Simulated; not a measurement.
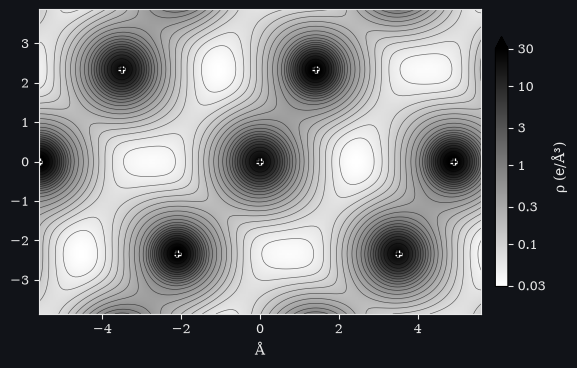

The valence electron density on a plane through atoms (crosses mark nuclei in the plane).

The calculation used DFT PBEsol, scalar-relativistic, plane waves, PAW.

Candidates:
A. LiVO$_{2}$, a = 2.84 Å, b = 2.84 Å, c = 14.77 Å, α = 90.00°, β = 90.00°, γ = 120.00°. Space group R-3m; computed pressure about −7 GPa in this cell; computed without spin polarisation.
B. SbAs, a = 4.06 Å, b = 4.06 Å, c = 10.52 Å, α = 90.00°, β = 90.00°, γ = 120.00°. Space group R3m; a cell that goes back to a database of computed crystals (as listed there, or changed since), not necessarily the ambient phase.
C. NiTe$_{2}$, a = 3.83 Å, b = 3.83 Å, c = 5.16 Å, α = 90.00°, β = 90.00°, γ = 120.00°. Space group P-3m1; computed without spin polarisation.

### Which candidate gave the map?

Candidate B: SbAs on the (110) plane of the conventional cell, which holds Sb and As. Sb–As (2.73 Å): the density is about 0.4 e/Å³ at the midpoint. Sb–As (3.14 Å): the density is about 0.19 e/Å³ at the midpoint.

Wall times: PBEsol relaxation (4 atoms), 3 min; PBEsol cell relaxation (2 runs, 2 to 3 atoms), 3.6 to 4.7 min each. They ran on one thread of Intel Xeon at 2.5 GHz (Skylake/Cascade Lake). The times give a sense of scale, and aren't a controlled comparison. The hosts were shared, so the times are rough. The program was a development build.
